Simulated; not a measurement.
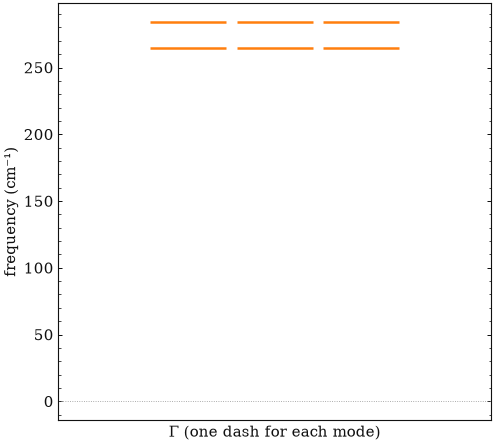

Plotted: zone-centre optical phonon frequencies (the three acoustic modes are left out) for Al₂Cu, space group Fm-3m (No. 225).

Cell as given: a = 4.063 Å, b = 4.063 Å, c = 4.063 Å, α = 120.00°, β = 120.00°, γ = 90.00°; 3 atoms.

Method: harmonic phonon frequencies at the zone centre with atoms at rest in the given cell, without the long-range term of polar modes, the three translations left out, imaginary frequencies are negative; plane waves with PAW datasets, Γ-centred k mesh. Level: PBE, no spin polarisation.

| setting | value |
| --- | --- |
| wave cutoff | 420 eV |
| k mesh | 14×14×14 |
| occupations | Fermi–Dirac |
| smearing width | 0.15 eV |
| volume relative to the relaxed cell | 0.98 |
| phonon method | linear response |

This calculation gives: highest mode 283.9 cm⁻¹ and lowest optical mode 264.8 cm⁻¹.

Now the cell is compressed by 7.0 % in volume, to 14.70 Å³/atom. The second calculation uses k mesh 16×16×16. Predict the effect.

The highest mode rises from 283.9 to 324.9 cm⁻¹ (+14 %) and the lowest optical mode rises from 264.8 to 300.1 cm⁻¹ (+13 %). The shift of the highest mode amounts to a Grüneisen parameter of 1.85.

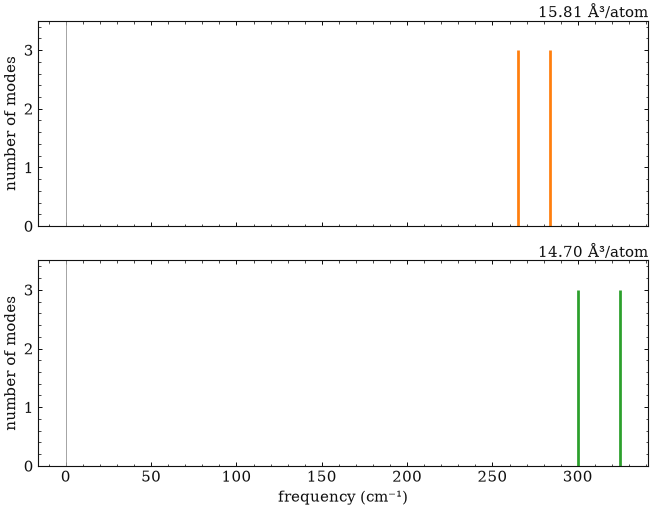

The two results together.

For both, limits of the calculation: metal sensitive to the k mesh.

Cost: of two timed runs behind this (PBE phonon), the shorter needed 43 s of wall time and the longer 68 s, on one thread of AMD EPYC 7R43 (Zen 3). Launch command: `dft run input.yaml --threads 1 --pin off --max-ram 3072MiB --backend cpu --events-out ev --progress --plain --runs-dir out`. The hosts were shared with other jobs. The program was a development build.
